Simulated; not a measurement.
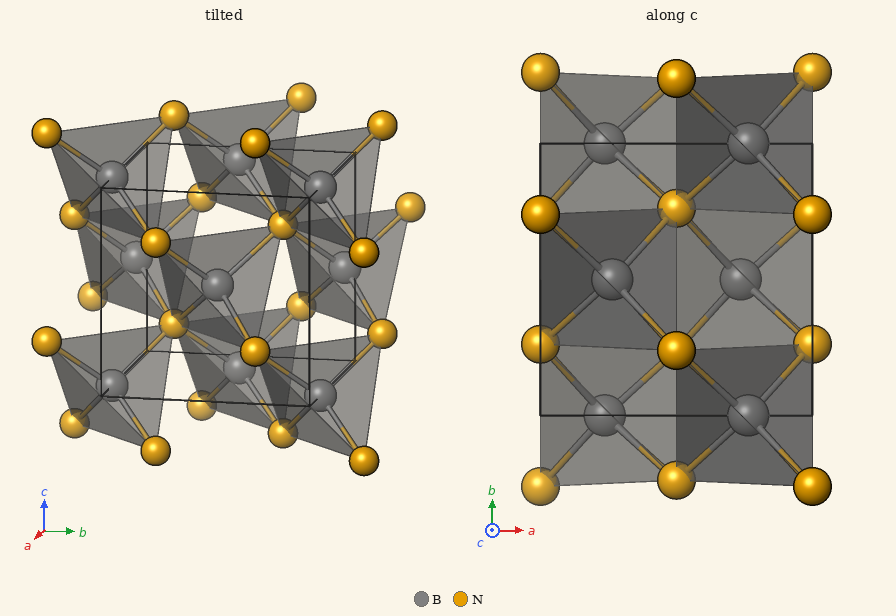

Shown here is a polyhedral view of the crystal, taken slightly off an axis and along the c axis. The wireframe shows the conventional unit cell. Some neighbours outside the box are added. Cell: a = 3.626 Å, b = 3.626 Å, c = 3.626 Å, α = 90.00°, β = 90.00°, γ = 90.00°.

Characterise what is shown.

The material is BN. Symmetry: C222_1 (No. 20), base-centred orthorhombic lattice. The cell comprises 4 formula units: 4 B, 4 N. The polyhedra are BN4 tetrahedra; they share corners. The B atoms are each bonded to four N in a tetrahedral arrangement at about 1.6 Å. Each N has four B in a tetrahedral arrangement at about 1.6 Å. The bonds build a three-dimensional framework.

It goes back to a structure listed in the Materials Project. The cell was then strained or its atoms displaced on purpose. An electronic-structure calculation with the program was run on it.

At this level of theory the run's own cell isn't at rest (stretched, at -5 GPa and force components up to 1.1 eV/Å), so its distances can differ from those at equilibrium, the more so the softer the solid.

Run time: the r2SCAN single point behind this (4 atoms in its input) took 9.8 s on 2 threads of Intel Xeon at 2.5 GHz (Skylake/Cascade Lake), with a peak memory of 0.41 GiB. The command was `dft run input.yaml --threads 2 --pin off --max-ram 5120MiB --backend cpu --events-out ev --progress --plain --runs-dir out`. The host was shared, and the program was a development build.
